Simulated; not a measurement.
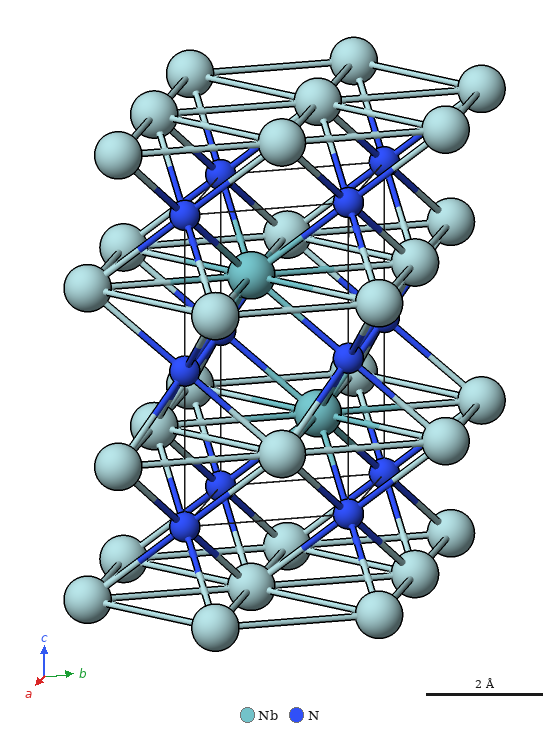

Crystal structure, ball-and-stick style, seen slightly off an axis. One conventional unit cell is framed, with atoms on its boundary repeated. Bonded atoms from the next cells complete the picture, in fainter colours.

NbN, anti-NiAs type, space group P6_3/mmc (No. 194), a = 2.983 Å, b = 2.983 Å, c = 5.569 Å, α = 90.00°, β = 90.00°, γ = 120.00°. The structure was taken from a structure as deposited in the Crystallography Open Database. Earlier steps of the study may have refined or changed the cell and positions. It went into a calculation with the program.

This one geometry was computed with an electronic-structure code (DFT, plane waves, PAW) at four levels of theory: PBE, PBE with spin-orbit coupling, LDA and r2SCAN.

### Which level gives the highest pressure at this volume, and what does that say about its equilibrium volume?

Highest: PBE (0.0 GPa) and PBE with spin-orbit coupling (0.0 GPa), which points to the largest equilibrium volume. Lowest, with the smallest volume: LDA (-14.5 GPa). Levels within 0.5 GPa of each other can't be told apart.

### How does the band gap change with the level of theory?

All levels give a metal.

### Collect the results in a table.

| level | cutoff (eV) | k-mesh of the run's cell | gap (eV) | pressure (GPa) |
| --- | --- | --- | --- | --- |
| PBE | 420 | 18×18×8 | metal | 0.0 |
| PBE with spin-orbit coupling | 420 | 18×18×8 | metal | 0.0 |
| LDA | 420 | 18×18×8 | metal | -14.5 |
| r2SCAN | 500 | 18×18×8 | metal | -2.3 |

Gaps are taken on the k-mesh, the band path or extra points of each run.

Wall time of the runs with 4 atoms in the input: PBE single point, 49 s; LDA single point, 52 s; r2SCAN single point, 86 s; PBE single point with spin-orbit coupling, 1.8 min. They ran on one thread of Arm Neoverse V2 or Intel Xeon at 2.7 GHz. Launch command: `dft run input.yaml --threads 1 --pin off --max-ram 2560MiB --backend cpu --events-out ev --progress --plain --runs-dir out`. This isn't a like-for-like benchmark. The hosts were shared, so the times are rough. The program was a development build.
